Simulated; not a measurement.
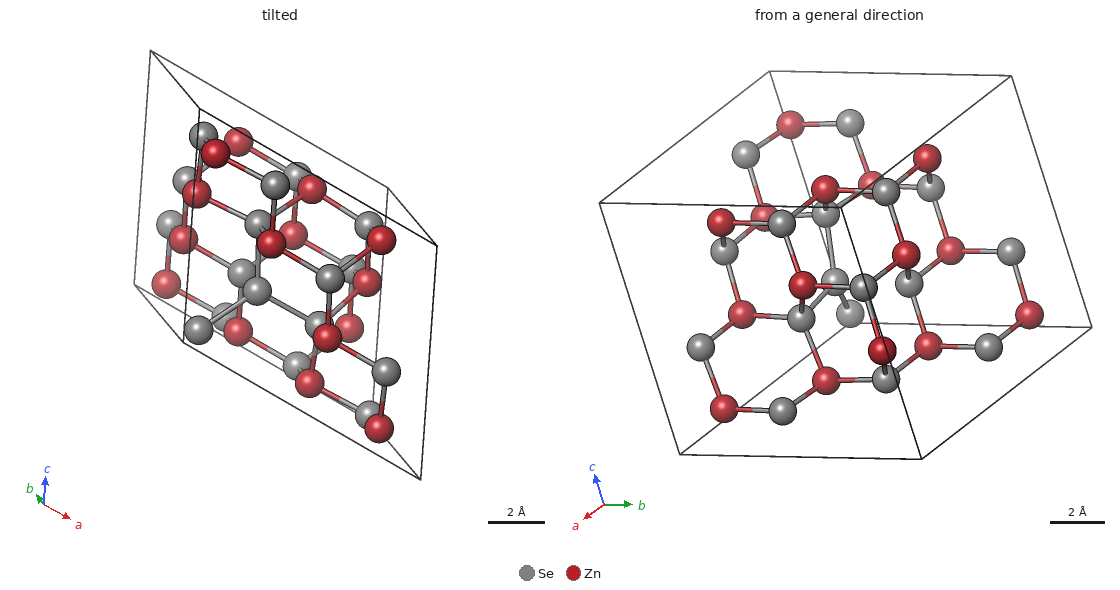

Shown here is a ball-and-stick view of the crystal, taken slightly off an axis and from a general direction. The frame is the supercell; atoms at its boundary are shown with their periodic copies. The host is ZnSe, in a cell of 32 sites, and the cell carries a charge of +1.

Question: Where does the cell differ from the host, and how?

Answer: Selenium on a zinc site (an antisite). It is bonded to three Se in a trigonal planar arrangement at about 2.6 Å.

The calculation used DFT PBE, scalar-relativistic, plane waves, PAW, with a 420 eV plane-wave basis, a 2×2×2 sampling of the Brillouin zone, Gaussian smearing of 0.01 eV, collinear spins.

Question: Does the defect leave unpaired spin?

Answer: Yes, a net moment of 1.0 μB per cell in this solution.

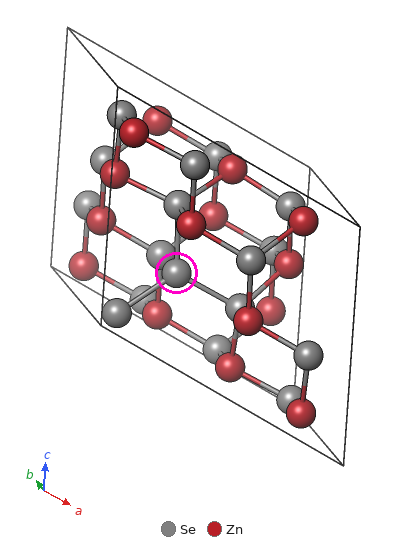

The same cell with a ring at the defect's site.

The atoms were relaxed in the host's cell with DFT PBE, scalar-relativistic, plane waves, PAW.

Cost: the PBE relaxation behind this (32 atoms in its input) took 8 min of wall time on 4 threads of Arm Neoverse V2, with a peak memory of 4.2 GiB. Command: `dft run input.yaml --threads 4 --pin off --max-ram 10240MiB --backend cpu --events-out ev --progress --plain --runs-dir out`. The machine was shared, and the program was a development build.
